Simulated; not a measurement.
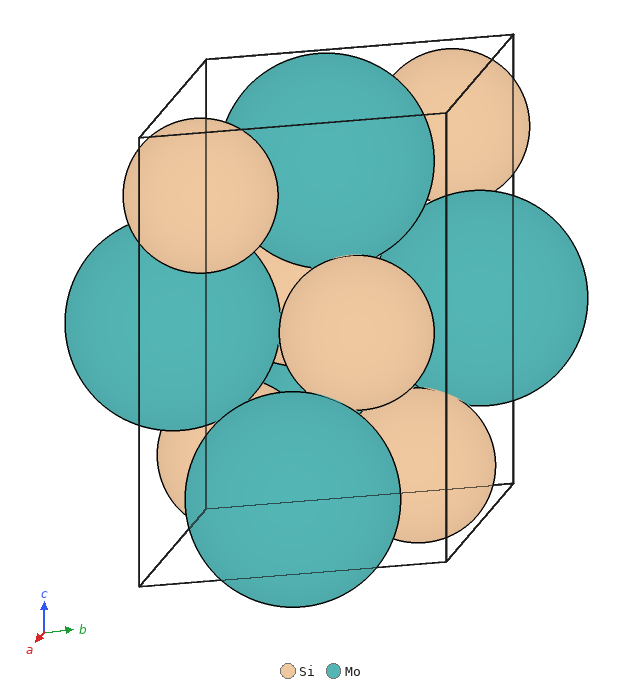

Space-filling drawing of the structure, looking slightly off an axis. Thin lines show the conventional unit cell, with boundary atoms drawn in all their periodic places.

Si2Mo, space group P6_222 (No. 180), a = 4.584 Å, b = 4.584 Å, c = 6.577 Å, α = 90.00°, β = 90.00°, γ = 120.00°. Origin of the cell: a structure listed in the Materials Project. Earlier steps of the study may have refined or changed the cell and positions. It went into a calculation with the program.

This one geometry was computed with an electronic-structure code (DFT, plane waves, PAW) at five levels of theory: PBE, PBE0, r2SCAN, PBE with spin-orbit coupling and HSE06. It was relaxed beforehand with r2SCAN.

Question: Which level gives the highest pressure at this volume, and what does that say about its equilibrium volume?

Answer: Highest: PBE (3.8 GPa) and PBE with spin-orbit coupling (3.8 GPa), which points to the largest equilibrium volume. Lowest, with the smallest volume: PBE0 (-2.5 GPa) and HSE06 (-2.2 GPa). Levels within 0.5 GPa of each other can't be told apart.

Question: How does the band gap change with the level of theory?

Answer: PBE with spin-orbit coupling: a gap of 0.05 eV, indirect; PBE: a gap of 0.05 eV, indirect; r2SCAN: a gap of 0.16 eV, indirect; HSE06: a gap of 0.54 eV, indirect; PBE0: a gap of 1.17 eV, indirect.

Question: Collect the results in a table.

Answer:
| level | cutoff (eV) | k-mesh of the run's cell | gap (eV) | pressure (GPa) |
| --- | --- | --- | --- | --- |
| PBE | 420 | 6×6×4 | 0.05 | 3.8 |
| PBE0 | 420 | 6×6×2 | 1.17 | -2.5 |
| r2SCAN | 500 | 6×6×4 | 0.16 | 0.0 |
| PBE with spin-orbit coupling | 420 | 6×6×4 | 0.05 | 3.8 |
| HSE06 | 420 | 6×6×2 | 0.54 | -2.2 |

Gaps are taken on the k-mesh, the band path or extra points of each run.

Cost: 5 timed runs behind this (inputs of 9 atoms) needed 7.8 s to 3.2 min of wall time each (median 29 s), on 4 threads of Intel Xeon Platinum 8259CL (Skylake/Cascade Lake). For example: r2SCAN single point, 7.8 s; PBE band structure, 7.8 s; HSE06 single point, 3.1 min; PBE0 single point, 3.2 min. Launch command: `dft run input.yaml --threads 4 --pin off --max-ram 7372MiB --backend cpu --events-out ev --progress --plain --runs-dir out`. This isn't a like-for-like benchmark. The hosts were shared with other jobs. The program was a development build.
